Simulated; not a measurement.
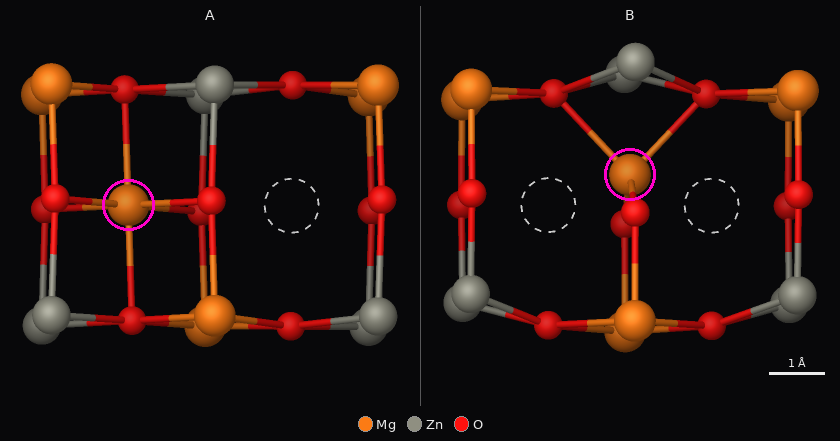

A vacancy jump of magnesium in Mg$_{3}$ZnO$_{4}$ (Cmmm phase), in a cell of charge −2 (on a uniform background) with 15 atoms, whose images lie 6.0 Å apart. One frame is the relaxed vacancy; in the other the neighbouring Mg atom (ringed) was set half-way along its jump of 3.02 Å and all atoms were relaxed in the symmetry of that start. Dashed circles mark empty sites. The picture is a ball-and-stick view of the slice 3.8 Å thick through the jump, out to 4.3 Å from its middle, seen across the jump.

Theory: DFT PBE, scalar-relativistic, plane waves, PAW. Set-up: plane-wave cutoff 420 eV; k-point mesh 4 × 4 × 4; occupations gaussian; smearing width 0.05 eV; no spin polarisation; atoms relaxed in a fixed cell; force threshold 0.02 eV/Å.

What does the half-way point cost?

Answer. Frame B is the half-way start after relaxation. It lies 0.84 eV above the relaxed vacancy. The atom stays half-way, bowed 0.57 Å off the straight line. The symmetry of the start was kept and can hold it there, so for a path with one hump at the middle this is the barrier or an upper bound to it. There it has 4 O as nearest neighbours, the closest at 1.87 Å. The gap on the mesh is 2.85 eV with the relaxed vacancy and 2.76 eV half-way.

Limits of the set-up: the periodic images lie only 6.0 Å apart, so the values are limited by the cell's size; the cell is charged, on a uniform background, and energies carry no finite-size correction.

Time and hardware: of two of the runs behind this (PBE relaxation; inputs of 15 atoms), the shorter took 35 s of wall time and the longer 59 s, on 4 threads of Arm Neoverse V1. Launch command: `dft run input.yaml --threads 4 --pin off --max-ram 9216MiB --backend cpu --events-out ev --progress --plain --runs-dir out`. The hosts were shared, and the program was a development build.
